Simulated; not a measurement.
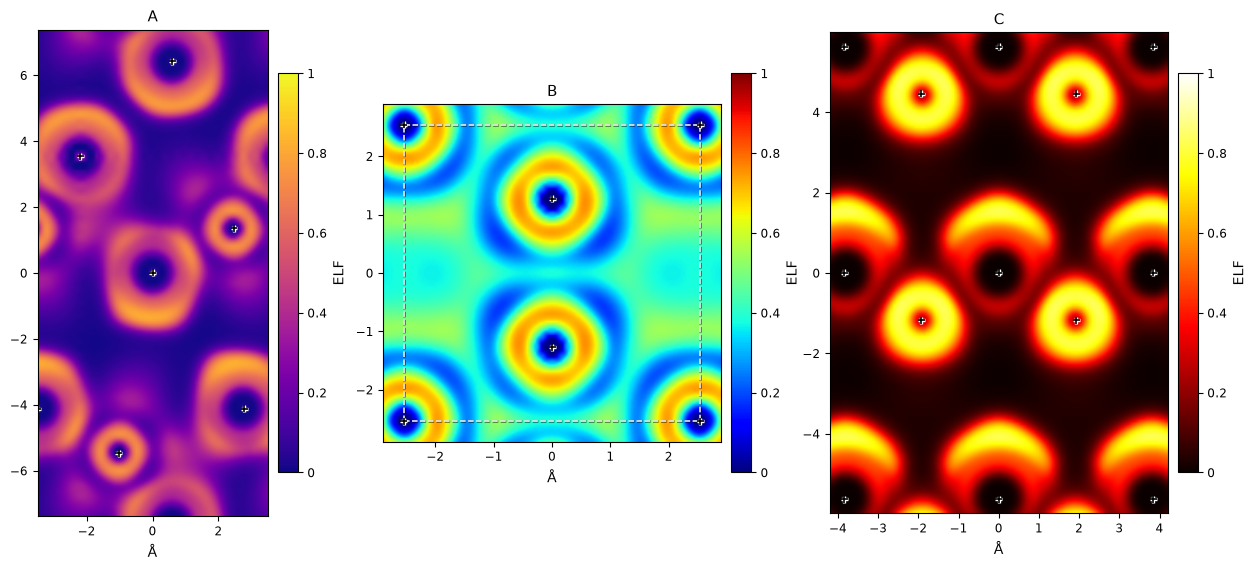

The ELF of 3 systems, each on a plane through atoms (crosses mark nuclei in the plane).

Computed with an electronic-structure code, DFT, PBE, plane-wave PAW, default files, scalar-relativistic, frozen cores.

System 1: W, the (100) plane of the conventional cell. Space group Pm-3n.

```cif
data_structure
_symmetry_space_group_name_H-M 'P 1'
_symmetry_Int_Tables_number 1
_cell_length_a 5.0830
_cell_length_b 5.0830
_cell_length_c 5.0830
_cell_angle_alpha 90.000
_cell_angle_beta 90.000
_cell_angle_gamma 90.000
_cell_volume 131.33
loop_
_atom_site_label
_atom_site_type_symbol
_atom_site_fract_x
_atom_site_fract_y
_atom_site_fract_z
_atom_site_occupancy
W1 W 0.00000 0.00000 0.00000 1
W2 W 0.50000 0.50000 0.50000 1
W3 W 0.00000 0.50000 0.25000 1
W4 W 0.00000 0.50000 0.75000 1
W5 W 0.25000 0.00000 0.50000 1
W6 W 0.75000 0.00000 0.50000 1
W7 W 0.50000 0.75000 0.00000 1
W8 W 0.50000 0.25000 0.00000 1
```

System 2: Te$_{2}$W, the (100) plane of the conventional cell. Space group Pmn2₁; computed pressure about 3 GPa in this cell.

```xyz
12
Lattice="3.4960 0.0000 0.0000 0.0000 6.2820 0.0000 0.0000 0.0000 14.0700" Properties=species:S:1:pos:R:3 pbc="T T T"
Te    1.7480    4.4345   12.7122
Te    0.0000    1.8475    5.6772
Te    0.0000    4.0462    9.2173
Te    1.7480    2.2358    2.1823
Te    1.7480    0.9316    8.5925
Te    0.0000    5.3504    1.5575
Te    0.0000    1.2551   12.1002
Te    1.7480    5.0269    5.0652
W     0.0000    2.8809    0.2096
W     1.7480    3.4011    7.2446
W     1.7480    0.6251    0.0000
W     0.0000    5.6569    7.0350
```

System 3: SnO, the (010) plane of the calculation cell. Space group Cmme.

### Which map belongs to which system?

Panel A is system 2, Te$_{2}$W: the plane holds Te and W. Te–W (2.82 Å): the ELF peaks at about 0.75 between the atoms. Panel B is system 1, W: the plane holds W. W–W (2.54 Å): the ELF is about 0.40 at the midpoint. Panel C is system 3, SnO: the plane holds Sn and O. Sn–O (2.26 Å): the ELF peaks at about 0.85 in the valence shell of O, 0.6 Å from its nucleus, and is about 0.20 at the midpoint: no shared electron pair shows on this line.

Run times: 3 timed runs behind this (inputs of 8 to 12 atoms) took 42 s to 3.3 min of wall time each, on 1 to 4 threads of Intel Xeon Platinum 8259CL (Skylake/Cascade Lake) or Intel Xeon at 2.5 GHz (Skylake/Cascade Lake). Launch command of the longest: `dft run input.yaml --threads 1 --pin off --max-ram 3072MiB --backend cpu --events-out ev --progress --plain --runs-dir out`. The hosts were shared, and the program was a development build.
